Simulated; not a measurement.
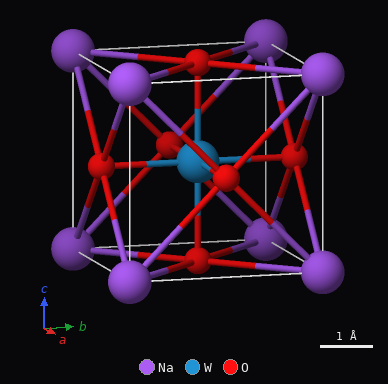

This ball-and-stick model is shown slightly off an axis. One simulation cell is framed, with atoms on its boundary repeated.

The program read this input:
```yaml
crystal:
  lattice:
    - [3.9162685623, 0.0, 0.0]
    - [0.0, 3.9162685623, 0.0]
    - [0.0, 0.0, 3.9162685623]
  atoms:
    - { symbol: Na, position: [0.0, 0.0, 0.0] }
    - { symbol: W, position: [0.5, 0.5, 0.5] }
    - { symbol: O, position: [0.5, 0.5, 0.0] }
    - { symbol: O, position: [0.0, 0.5, 0.5] }
    - { symbol: O, position: [0.5, 0.0, 0.5] }
basis:
  ecutwfc: 420
kpoints:
  mp_grid: { grid: [10, 10, 10] }
  band_path:
    path:
      - [[0.0, 0.0, 0.0], [0.0, 0.5, 0.0], [0.5, 0.5, 0.0], [0.0, 0.0, 0.0], [0.5, 0.5, 0.5], [0.0, 0.5, 0.0]]
      - [[0.5, 0.5, 0.5], [0.5, 0.5, 0.0]]
    npoints: 14
hamiltonian:
  xc: pbe
  hubbard: { sites: [{ species: W, l: d, u_eff: 6.2 }] }
scf:
  occupations: { method: gaussian, width: 0.1 }
output:
  forces: true
  stress: true
  eigenvalues: true
  populations: true
  dos: { projected: true, de: 0.02, nscf_kmesh: { grid: [15, 15, 15] } }
  bader: true
```

The numbers come from DFT PBE+U, scalar-relativistic, plane waves, PAW, using wavefunction cutoff 420 eV, Brillouin-zone sampling on a 10×10×10 mesh, Gaussian smearing of 0.1 eV, U_eff = 6.20 eV on W d, no spin polarisation.

> How charged are the atoms, by the Bader scheme?

Na +0.90 e; W +2.78 e; O -1.23 e.

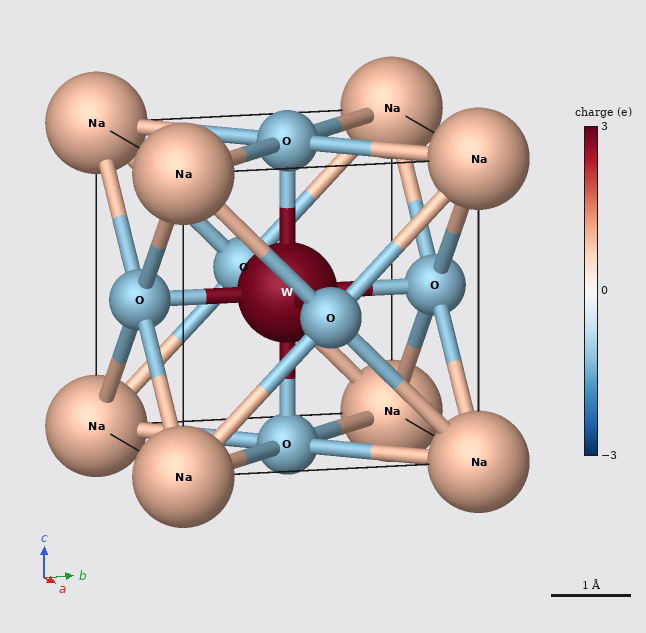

The atoms coloured by those charges.

The model was built from a structure as deposited in the Crystallography Open Database. Earlier steps of the study may have refined or changed the cell and positions. It was run through an electronic-structure code as a DFT input.

Time and hardware: the PBE+U single point behind this (5 atoms in its input) took 68 s of wall time on one thread (processor not recorded). The program was a development build.
